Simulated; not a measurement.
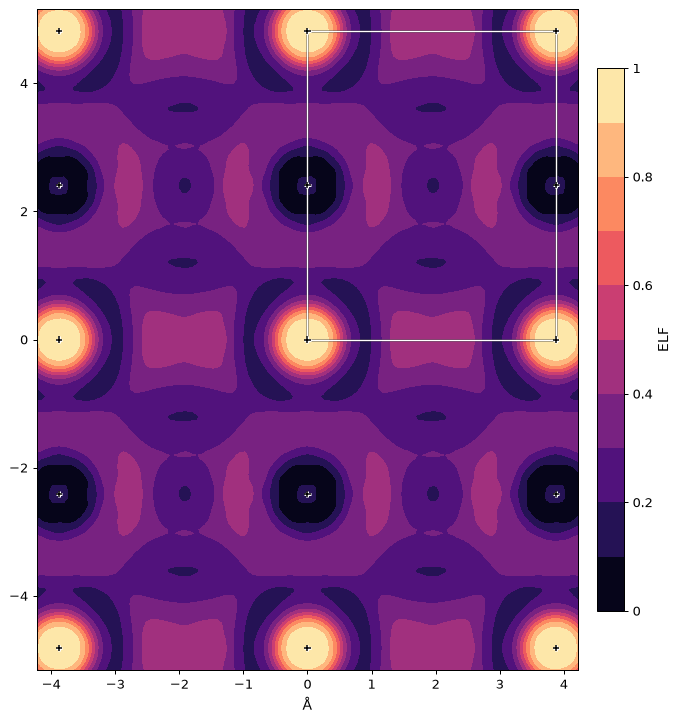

The electron localisation function on a plane through atoms (crosses mark nuclei in the plane).

Computed with DFT PBEsol, scalar-relativistic, plane waves, PAW.

Candidates:
A. Hf₃Si₂, a = 6.70 Å, b = 6.70 Å, c = 3.61 Å, α = 90.00°, β = 90.00°, γ = 90.00°. Space group P4/mbm; a structure from a database of computed crystals, not necessarily the ambient phase; changed on purpose from its base cell (strain -0.0400 x Voigt [1, 1, 0, 0, 0, 0], atoms carried along); computed pressure about 16 GPa in this cell.
B. Co₂Ge, a = 3.87 Å, b = 3.87 Å, c = 4.81 Å, α = 90.00°, β = 90.00°, γ = 120.00°. Space group P6₃/mmc; a structure from a database of computed crystals, not necessarily the ambient phase; changed on purpose from its base cell (volume × 0.94, shape and atoms relaxed); computed pressure about 16 GPa in this cell; computed without spin polarisation.
C. Ti₂AlC, a = 3.04 Å, b = 3.04 Å, c = 13.64 Å, α = 90.00°, β = 90.00°, γ = 120.00°. Space group P6₃/mmc; a cell that goes back to a database of computed crystals (as listed there, or changed since), not necessarily the ambient phase; computed without spin polarisation.

Question: Which system is this?

Answer: Candidate B: Co₂Ge on the (100) plane of the conventional cell, which holds Co and Ge. Co–Ge (2.41 Å): the ELF is about 0.35 at the midpoint.

Wall-clock times: PBEsol cell relaxation (8 atoms), 19 s on 2 threads of Intel Xeon 6975P-C (Granite Rapids); PBEsol single point (10 atoms), 58 s on 2 threads of Arm Neoverse V2; PBEsol fixed-volume relaxation (6 atoms), 2.5 min on one thread of Arm Neoverse N1. The times give a sense of scale, and aren't a controlled comparison. The hosts were shared with other jobs. The program was a development build.
